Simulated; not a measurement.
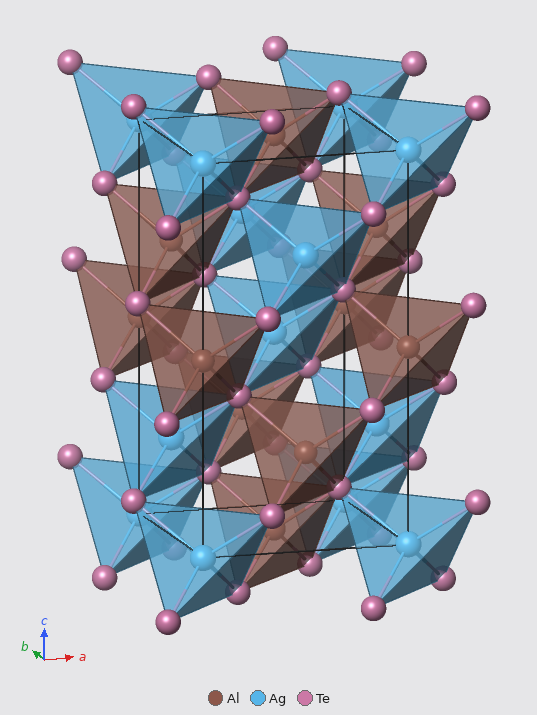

Drawn in the polyhedral manner and seen slightly off an axis. The parallelepiped is the conventional unit cell. Some atoms of the next cells are drawn as well.

The lattice constants are a = 6.30 Å, b = 6.30 Å, c = 11.83 Å, α = 90.00°, β = 90.00°, γ = 90.00°.

A stick is drawn for Ag–Te up to 3.41 Å, Al–Te up to 3.32 Å (cut-off distances).

The composition is AlAgTe2.

State the lattice type.

Answer. Body-centred tetragonal.

Name the space group.

Answer. I-42d (No. 122), with Al on 4b, Ag on 4a and Te on 8d.

What is the name of this structure type?

Answer. Chalcopyrite.

What are the polyhedra, and do they share corners, edges or faces?

Answer. The polyhedra are AgTe4 tetrahedra and AlTe4 tetrahedra; they share corners.

It goes back to a structure as deposited in the Crystallography Open Database. Earlier steps of the study may have refined or changed the cell and positions. A calculation with the program used it as input.

The PBE single point behind this (16 atoms in its input) took 4.7 s on 4 threads of Intel Xeon Platinum 8488C (Sapphire Rapids), with a peak memory of 1.4 GiB. The host was shared, so the time is rough. The program was a development build.
